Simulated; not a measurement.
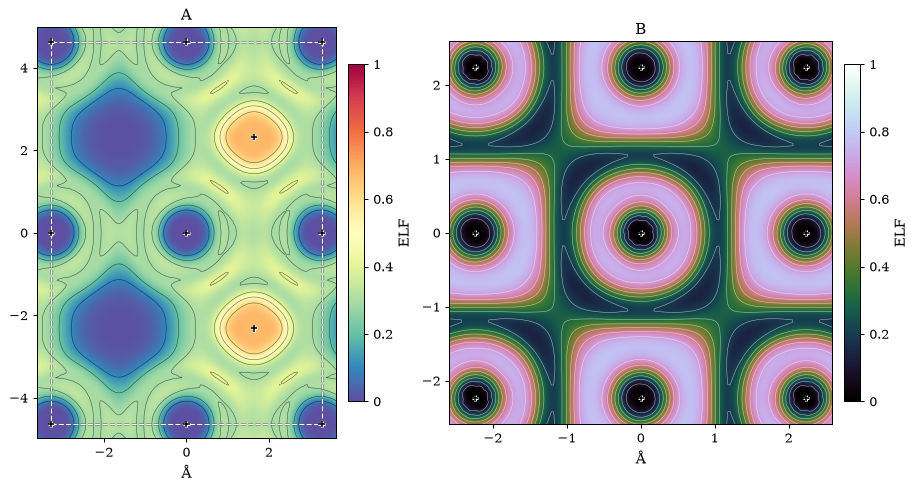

The electron localisation function of 2 systems, each on a plane through atoms (crosses mark nuclei in the plane).

Method: DFT PBE, scalar-relativistic, plane waves, PAW.

System 1: Sn2Pt, the (101) plane of the conventional cell. Space group Fm-3m.

System 2: TaC, the (001) plane of the conventional cell. Space group Fm-3m; computed without spin polarisation.

```
Ta C
1.0
     4.47526    0.00000    0.00000
     0.00000    4.47526    0.00000
     0.00000    0.00000    4.47526
Ta C
4 4
Direct
  0.00000 0.00000 0.00000
  0.50000 0.50000 0.00000
  0.50000 0.00000 0.50000
  0.00000 0.50000 0.50000
  0.50000 0.00000 0.00000
  0.00000 0.50000 0.00000
  0.00000 0.00000 0.50000
  0.50000 0.50000 0.50000
```

### Match each panel to its system.

Panel A is system 1, Sn2Pt: the plane holds Sn and Pt. Sn–Pt (2.84 Å): the ELF is about 0.40 at the midpoint. Panel B is system 2, TaC: the plane holds Ta and C. Ta–C (2.24 Å): the ELF peaks at about 0.75 in the valence shell of C, 0.7 Å from its nucleus, and is about 0.25 at the midpoint.

Wall-clock times: PBE cell relaxation (2 atoms), 3.9 s on 2 threads of Intel Xeon 6975P-C (Granite Rapids); PBE single point (3 atoms), 12 s on 4 threads of Intel Xeon at 2.5 GHz (Skylake/Cascade Lake). This isn't a like-for-like benchmark. The hosts were shared, and the program was a development build.
